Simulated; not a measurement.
System: CsCl-type TlI, space group Pm-3m (No. 221), 2 atoms in the cell. The cell is scaled uniformly. Method: PBE, all-electron LAPW, no spin polarisation, no spin-orbit coupling, 6×6×6 k mesh, Fermi-Dirac smearing of 0.05 eV.

At 36.99 Å³/atom the direct gaps are 1.97 eV (X), 3.41 eV (R), 5.00 eV (M) and 6.78 eV (Γ).

**How does each gap move from 34.77 Å³/atom to 39.21 Å³/atom?**

X rises by 0.26 eV, R falls by 0.04 eV, M falls by 0.40 eV and Γ falls by 0.08 eV. Straight lines against ln V have slopes of +2.2 eV at X, −0.4 eV at R, −3.4 eV at M and −0.6 eV at Γ.

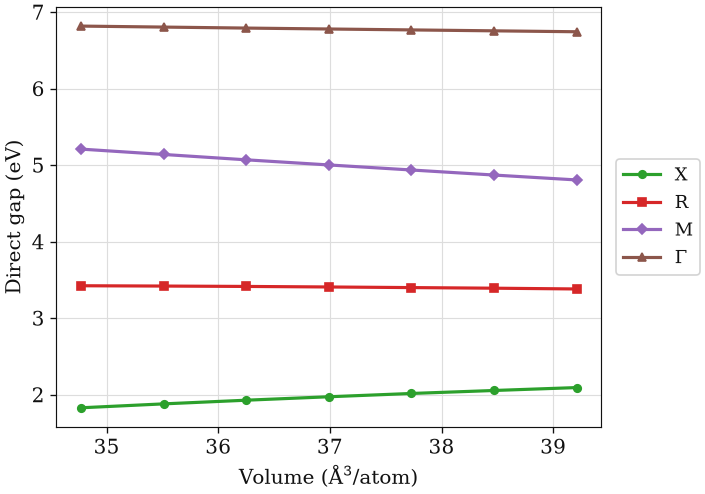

Direct gap at each named k point.

```
       volume  X (eV)  R (eV)  M (eV)  Γ (eV)  pressure (GPa)
34.77 Å³/atom    1.83    3.42    5.21    6.82             2.8
35.51 Å³/atom    1.88    3.42    5.14    6.80             2.2
36.25 Å³/atom    1.93    3.41    5.07    6.79             1.7
36.99 Å³/atom    1.97    3.41    5.00    6.78             1.2
37.73 Å³/atom    2.01    3.40    4.94    6.77             0.8
38.47 Å³/atom    2.05    3.39    4.87    6.76             0.4
39.21 Å³/atom    2.09    3.38    4.81    6.74             0.1
```

The smallest gap over all k points computed is 1.38, 1.47, 1.54, 1.62, 1.68, 1.75 and 1.81 eV in turn; it lies up to 0.45 eV under the lowest value plotted. Spin-orbit coupling is left out, which matters for Tl and I.

Time and hardware: 7 timed runs behind this (PBE single point; inputs of 2 atoms) took 8.3 to 9.3 s of wall time each (median 8.5 s), on one thread of Arm Neoverse V1. Launch command: `dft run input.yaml --threads 1 --pin off --max-ram 2560MiB --backend cpu --events-out ev --progress --plain --runs-dir out`. The hosts were shared, and the program was a development build.
